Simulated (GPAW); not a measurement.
```xyz
12
Lattice="5.5530 0.0000 0.0000 0.0000 5.5530 0.0000 0.0000 0.0000 5.5530" Properties=species:S:1:pos:R:3 pbc="T T T"
Cu    1.3882    1.3882    1.3882
Cu    4.1647    4.1647    1.3882
Cu    4.1647    1.3882    4.1647
Cu    1.3882    4.1647    4.1647
Cu    4.1647    1.3882    1.3882
Cu    1.3882    4.1647    1.3882
Cu    1.3882    1.3882    4.1647
Cu    4.1647    4.1647    4.1647
S     0.0000    0.0000    0.0000
S     2.7765    2.7765    0.0000
S     2.7765    0.0000    2.7765
S     0.0000    2.7765    2.7765
```

Space group Fm-3m; a cell that goes back to a database of computed crystals (as listed there, or changed since), not necessarily the ambient phase; computed pressure about 2 GPa in this cell.

Method: Kohn-Sham DFT of a periodic cell, PBE, GPAW PAW data sets (gpaw-data 1.2.1) in GPAW.

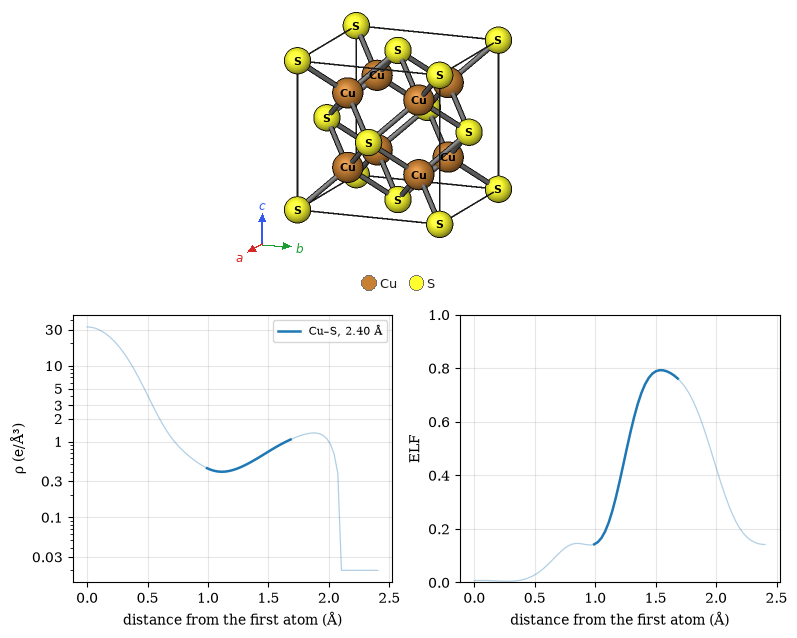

Cu2S. Valence charge density (pseudo) and ELF along straight lines between neighbouring atoms. Thin, pale parts lie inside the atomic spheres. The structure is drawn too.

Core electrons are frozen (PAW), and the valence fields are smoothed inside the atomic spheres.

What can be read from the curves?

Cu–S (2.40 Å): ρ is about 0.42 e/Å³ halfway; the ELF peaks at about 0.80 in the valence shell of S, 0.9 Å from its nucleus, and is about 0.40 at the midpoint.

A run of the PBE single point behind this (3 atoms in its input) took 17 s of wall time on one thread of Intel Xeon 6975P-C (Granite Rapids). The host was shared with other jobs, which can slow a run.
